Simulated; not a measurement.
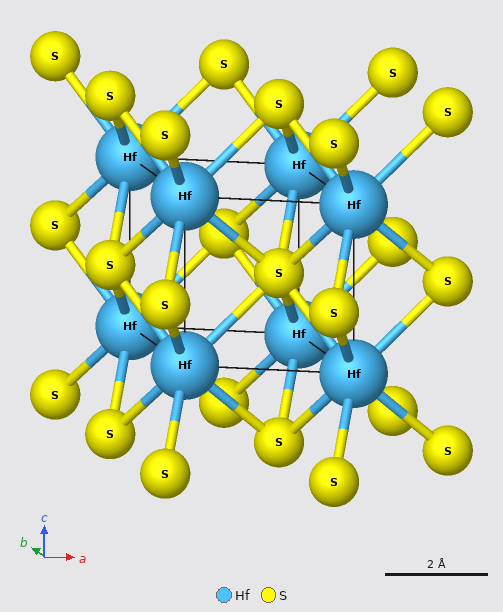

Reference structure: a symmetric starting cell of HfS. The picture is a ball-and-stick view of the cell of the calculation, seen slightly off an axis.

Computed with DFT LDA, scalar-relativistic, plane waves, PAW. Settings: plane-wave cutoff 420 eV; k-point mesh 15 × 15 × 12; occupations gaussian; smearing width 0.1 eV; no spin polarisation.

Change: All lengths are scaled by −2.8 % (volume −8.3 %), the atoms keeping their fractional coordinates. No relaxation follows. The starting cell wasn't computed here and needn't be at equilibrium, so pressure and forces aren't due to the change alone.

### What is the effect?

The pressure is 7.9 GPa (not all of it need come from the change, since the unchanged cell can be under pressure at this level too). The principal stresses (compression positive) are 8.8 GPa along c and 7.5 GPa across it. All forces vanish by symmetry. Near-neighbour distances before and after: Hf–S 2.600 → 2.526 Å. The space group stays P-6m2 (No. 187).

The changed structure in the same view:

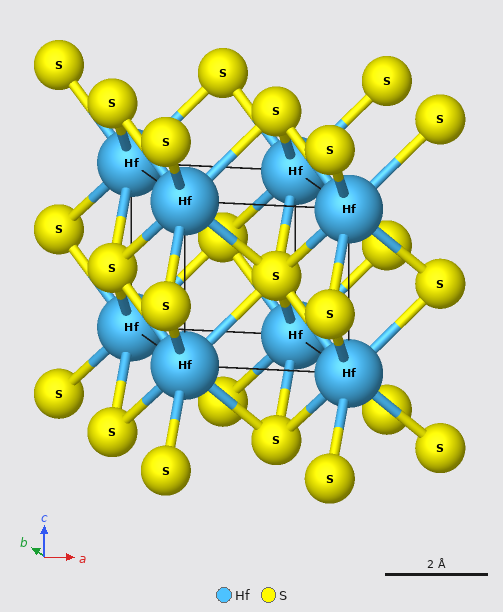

The LDA single point behind this (2 atoms in its input) took 17 s of wall time on one thread (processor not recorded). The program was a development build.
